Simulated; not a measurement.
Cell and atoms:

```
Rb Au
1.0
     4.15861    0.00000    0.00000
     0.00000    4.15861    0.00000
     0.00000    0.00000    4.15861
Rb Au
1 1
Direct
  0.50000 0.50000 0.50000
  0.00000 0.00000 0.00000
```

### What does this file describe?

Its composition is RbAu. Its lattice is primitive cubic, its space group Pm-3m (No. 221). The arrangement is known as caesium chloride (CsCl, B2) type. There are 2 atoms in the cell: 1 Rb, 1 Au. Around each Rb lie eight Au in a cubic arrangement at 3.60 Å. Au is linked to eight Rb in a cubic arrangement at 3.60 Å. The bonds build a three-dimensional framework.

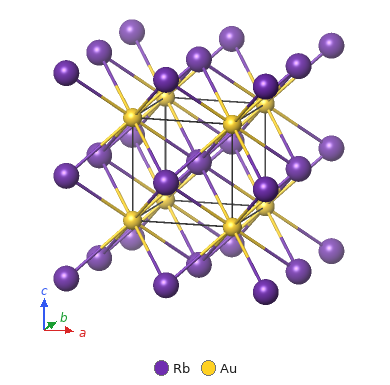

Crystal structure, ball-and-stick style, seen slightly off an axis. Lines trace the edges of the conventional unit cell. Periodic images bonded to atoms of the box are shown as well. Colours: rubidium purple, gold yellow.

Source of the structure: a structure listed in the Materials Project. The cell was then strained or its atoms displaced on purpose. The program was used for an electronic-structure calculation on it.

Cost: the run behind this (2 atoms in its input) took 8.7 s on one thread (processor not recorded). The program was a development build.
